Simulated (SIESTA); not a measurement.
**Energy of BN along an even scaling of the cell**

System: BN (Fmm2, 2 atoms in the cell).
Method: Kohn-Sham DFT of a periodic cell, LDA, PseudoDojo 0.4 standard, converted to PSML, no spin polarisation (SIESTA 5.4.2).

The 7 runs differ only in the geometry, by an even scaling of the cell at fixed fractional positions. The structure derives from a Materials Project entry.

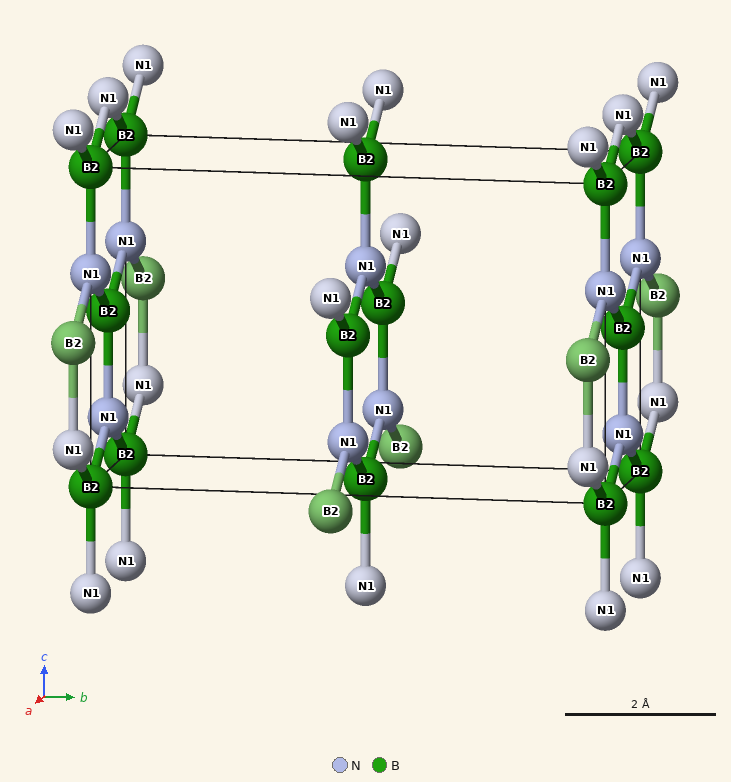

Figure 1. The structure of run 4 (ball-and-stick view of the cell 4 times as large as that of the calculation, set on its symmetry axes, seen slightly off an axis; neighbours outside the cell are drawn fainter; atoms are numbered from 1 in the order of the input). An atom can appear more than once, as a periodic image.

## Input of run 4
```
SystemName                      BN
SystemLabel                     BN
NumberOfSpecies                 2
NumberOfAtoms                   2
%block ChemicalSpeciesLabel
  1   7 N
  2   5 B
%endblock ChemicalSpeciesLabel

LatticeConstant                 1.0 Ang
%block LatticeVectors
     0.0000000000     3.4953158300     2.1660912400
     1.2516321000     0.0000000000     2.1660912400
     1.2516321000     3.4953158300     0.0000000000
%endblock LatticeVectors
AtomicCoordinatesFormat         Fractional
%block AtomicCoordinatesAndAtomicSpecies
     0.6666513400     0.6666513400     0.3333486600  1  N
     0.0000486500     0.0000486500     0.9999513500  2  B
%endblock AtomicCoordinatesAndAtomicSpecies

%block kgrid.MonkhorstPack
   13   0   0  0.0
    0  13   0  0.0
    0   0  13  0.0
%endblock kgrid.MonkhorstPack
XC.Functional                   LDA
XC.Authors                      PW92
PAO.BasisSize                   DZP
PAO.EnergyShift                 0.003 Ry
Mesh.Cutoff                     800 Ry
OccupationFunction              FD
ElectronicTemperature           0.05 eV
MaxSCFIterations                120
SCF.MustConverge                false
SCF.Mixer.Method                Pulay
SCF.Mixer.Weight                0.25
SCF.Mixer.History               8
SCF.DM.Tolerance                5.0e-05
SCF.H.Tolerance                 1.0e-03 eV
WriteForces                     true
Charge.Mulliken                 end
BandLinesScale                  ReciprocalLatticeVectors
%block BandLines
    1    0.000000   0.000000   0.000000  \Gamma
    8   -0.500000  -0.500000   0.000000  Y
    5   -1.000000  -0.500000  -0.500000  T
    8   -0.500000   0.000000  -0.500000  Z
    5    0.000000   0.000000   0.000000  \Gamma
   11    0.000000  -0.365529  -0.365529  X
   10   -0.500000  -0.698585  -0.198585  A1
    6   -0.500000  -0.500000   0.000000  Y
    1   -1.000000  -0.500000  -0.500000  T
    4   -1.000000  -0.634471  -0.634471  X1
    1    0.000000  -0.365529  -0.365529  X
    6   -0.500000  -0.301415  -0.801415  A
    9   -0.500000   0.000000  -0.500000  Z
    1   -0.500000  -0.500000  -0.500000  L
    9    0.000000   0.000000   0.000000  \Gamma
%endblock BandLines
```

Command:
```bash
siesta BN.fdf > BN.out 2>&1
```

Run 2 has the same physical settings and fractional positions; its lattice vectors (Å) are:
```
   0.000000    3.448076    2.136816
   1.234716    0.000000    2.136816
   1.234716    3.448076    0.000000
```

## Results, with one run withheld

```tsv
run	volume per atom (Å³)	free energy per atom, from the lowest run given (meV)	pressure (GPa)	gap on the mesh (eV)
1	8.908	26.76	16.10	3.73
2	9.097	?	?	?
3	9.287	2.56	4.70	3.71
4	9.476	0.00	−0.29	3.69
5	9.666	3.09	−4.86	3.68
6	9.855	11.36	−9.03	3.67
7	10.045	24.33	−12.84	3.65
```

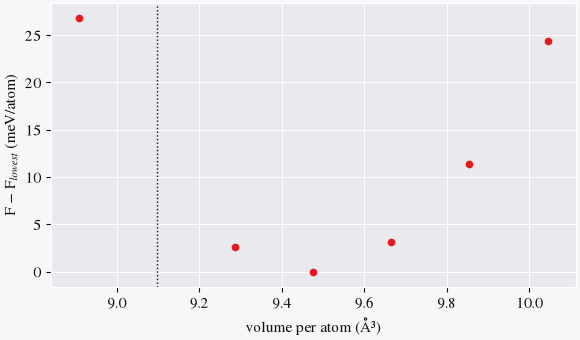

Figure 2. Free energy per atom of the runs given; the dotted line marks run 2.

Fit the runs given and predict run 2.

A cubic polynomial in V^(−2/3) (the Birch–Murnaghan form), fitted to the 6 runs given, misses them by at most 0.02 meV per atom. With x = V^(−2/3) − 0.22251 Å⁻², it reads F = 0.30644 − 630.63 x + 3.1973e+05 x² − 3.5035e+05 x³ (meV per atom). At run 2 it gives 11.30 meV per atom, and the run itself gives 11.29. The slope of the fit gives a pressure −dF/dV of 10.16 GPa there, and the run prints 10.15 GPa. The fit has its minimum at 9.464 Å³ per atom, where V d²F/dV² gives 240 GPa. Cell shape and fractional positions are held, so this is the stiffness under even scaling; the relaxed bulk modulus wasn't computed and can be far lower in a crystal of layers, chains or molecules like this one. The gap on the mesh goes, without turning, from 3.73 eV in run 1 to 3.65 eV in run 7; run 2 has 3.72 eV. These are gaps of this functional on this mesh, which can miss the band edges; they aren't the measured gap.

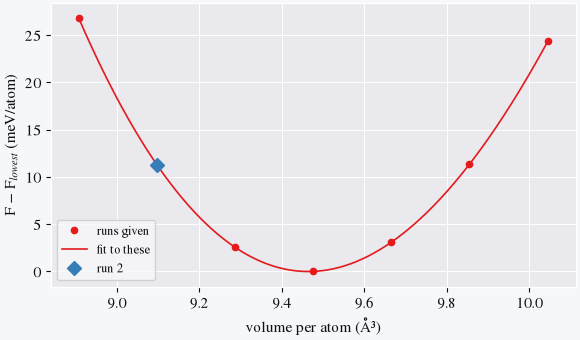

Figure 3. The fit and the withheld run.

## Some lines of the output (run 2)
```
[...]
outcell: Cell volume (Ang**3)        :     18.1945
stepf: Fermi-Dirac step function
siesta: Etot    =      -363.344733
siesta: FreeEng =      -363.344733
        iscf     Eharris(eV)        E_KS(eV)     FreeEng(eV)     dDmax    Ef(eV) dHmax(eV)
siesta: E_KS(eV) =             -364.8055
siesta: E_KS - E_eggbox =      -364.8055
siesta: Etot    =      -364.805493
siesta: FreeEng =      -364.805493
siesta:         Fermi =      -5.570423
siesta: Cell volume =         18.194540 Ang**3
    Orbital volume contribution        =           1.360148 eV
```

Notes: Points of doubt noted for this run: mulliken charges of long orbitals. With a small basis of atomic orbitals these values can differ much from converged plane-wave results.

Wall-clock times with 2 atoms in the input: LDA band structure, 1.7 min; LDA single point (6 runs), 99 s to 2.1 min each. They ran on one thread of Arm Neoverse V1. Launch command of the longest: `siesta < BN.fdf > BN.out 2>&1`. This isn't a like-for-like benchmark. The hosts were shared, so the times are rough.
